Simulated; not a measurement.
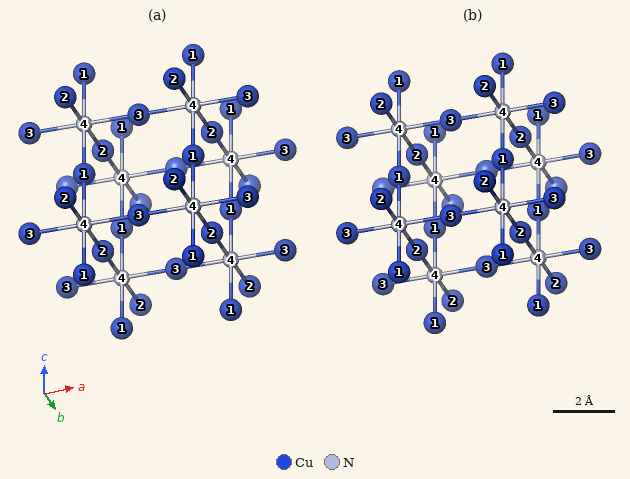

The structure of crystalline Cu3N (set up in Pm-3m) before (left) and after (right) a relaxation, at one scale.

Style: ball-and-stick. Shown: the cell of the calculation, from a free direction.

The run lets cell and atoms move.

Method: Kohn-Sham DFT of a periodic cell, PBE, built-in PAW.

Input
```yaml
crystal:
  lattice:
    - [3.807, 0.0, 0.0]
    - [0.0, 3.807, 0.0]
    - [0.0, 0.0, 3.807]
  atoms:
    - { symbol: Cu, position: [0.0, 0.0, 0.5] }
    - { symbol: Cu, position: [0.0, 0.5, 0.0] }
    - { symbol: Cu, position: [0.5, 0.0, 0.0] }
    - { symbol: "N", position: [0.0, 0.0, 0.0] }
hamiltonian:
  xc: pbe
  pseudopotentials: { kind: paw }
kpoints:
  mp_grid: { grid: [5, 5, 5] }
scf:
  occupations: { method: fermi_dirac, width: 0.05 }
output:
  forces: true
  stress: true
  eigenvalues: true
  write_density: true
  write_potential: true
  elf: true
  volumetric_format: npy
relax:
  f_tol: 0.01
  max_steps: 40
  cell: { stress_tol: 0.05, p_target: 30.0 }
```

Launched with:
```bash
dft run input.yaml --threads 2 --pin off --max-ram 5632MiB --backend cpu --events-out ev --progress --plain --runs-dir out
```

**Describe what moved and what it gained.**

The atoms keep their places relative to the cell (all moves are under 0.005 Å). The drawn cell changes as follows: a = b = c 3.807 → 3.612 Å (−5.1 %); the volume changes by −14.6 %. Near-neighbour distances that change, for instance: Cu1–Cu2 2.692 → 2.554 Å, Cu1–N4 1.903 → 1.806 Å. The space group stays Pm-3m (No. 221). After 4 accepted moves (6 points after the start) the energy has risen by 174 meV per atom. With the target pressure of 30 GPa, the enthalpy E + pV changes by −202 meV per atom. All forces vanish by symmetry, so only the cell relaxes. Pressure: 1.72 GPa at the start and 30.00 GPa at the end. At 2 points the geometry stayed and the basis and grid were re-selected for the new cell (energy shift of 2.3 meV per atom at most each time). Cost: 10 s on 2 threads of Intel(R) Xeon(R) Platinum 8259CL CPU @ 2.50GHz (Skylake/Cascade Lake), with other jobs on the host, peak memory 0.36 GiB.
